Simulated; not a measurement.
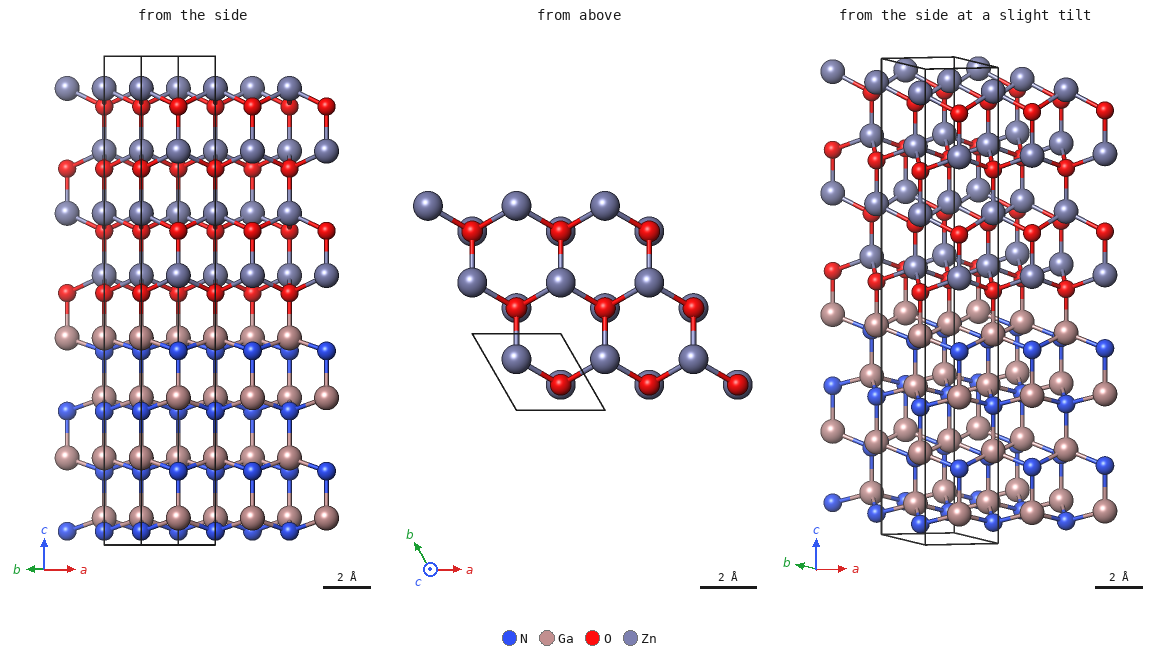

A ball-and-stick picture of a periodic stack of two materials, seen from the side, from above and from the side at a slight tilt; the box is the simulation cell in a reduced setting, and 3×3 cells are drawn in the plane (a layer on the cell's face shows at both ends).

Q: Which materials form the stack, and in what orientation?

A: GaN (0 0 1) (P6_3mc, 8 atoms) and ZnO (0 0 1) (P6_3mc, 8 atoms).

Q: Give the in-plane cell and the period of the stack.

A: The in-plane vectors are 3.18 and 3.18 Å long, those of GaN, to which ZnO is strained; the stack repeats after 21.0 Å.

The atoms and the stacking vector were relaxed with DFT PBEsol, scalar-relativistic, plane waves, PAW, the in-plane cell held. The two parents, named as they started, are listed structures, not always the stable forms, and thin layers can change their stacking on relaxation.

Run time: the PBEsol cell relaxation behind this (16 atoms in its input) took 24 s (wall time) on 2 threads of AMD EPYC 9R45 (Zen 5), with a peak memory of 0.67 GiB. The host was shared, and the program was a development build.
